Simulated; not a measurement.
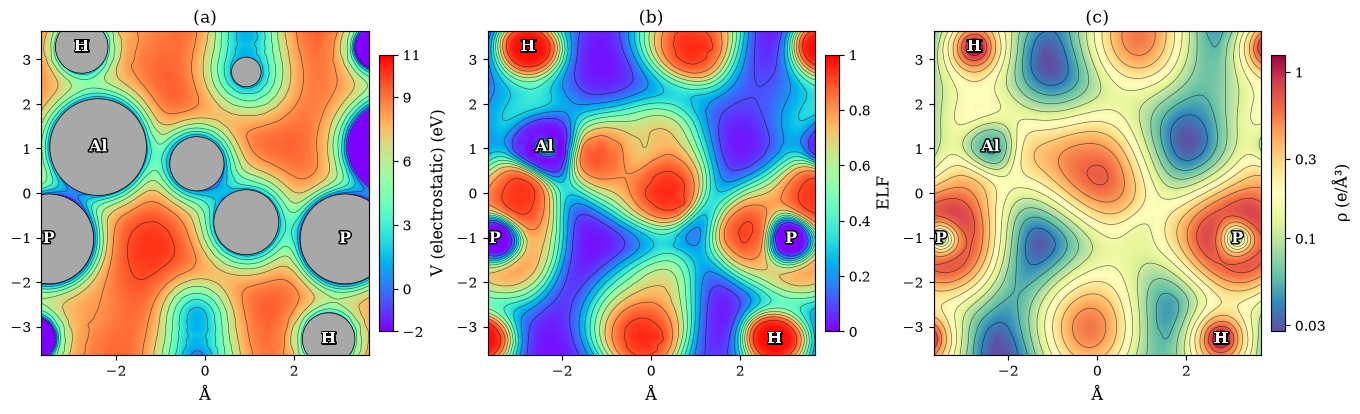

The picture shows: Al6P6H (cell charge +1, with a compensating background) (cell with a defect). (a) electrostatic potential energy of an electron; (b) ELF; (c) valence charge density (pseudo) on the (110) plane of the calculation cell. Grey discs cover the atomic cores in the potential map.

Not relaxed (largest force 1.0 eV/Å); PAW files of the earlier set (soft_1).

Method: DFT LDA, scalar-relativistic, plane waves, PAW.

In a PAW calculation such maps are meaningful between the atoms, not at the nuclei.

**What do the fields say about this system?**

- The plane passes through Al, P and H nuclei.
- Atoms just off the plane (Al, 0.8 Å away and P, 0.8 Å away) can leave unmarked features too.
- Al–H (2.28 Å): ρ is about 0.19 e/Å³ halfway; the ELF climbs to about 1 towards the hydrogen.
- Al–P (2.35 Å): the density is about 0.5 e/Å³ at the midpoint; the ELF peaks at about 0.95 between the atoms.
- Between the atoms the lowest density in this plane is 0.03 e/Å³.
- Outside the cores the potential energy rises away from the atoms and is highest about 2.1 Å from the nearest atoms; its zero is arbitrary.

Timing: the LDA single point behind this (13 atoms in its input) took 12 s on 4 threads of Arm Neoverse N1, with a peak memory of 0.59 GiB. The command was `dft run input.yaml --threads 4 --pin off --max-ram 8192MiB --backend cpu --events-out ev --progress --plain --runs-dir out`. The host was shared, and the program was a development build.
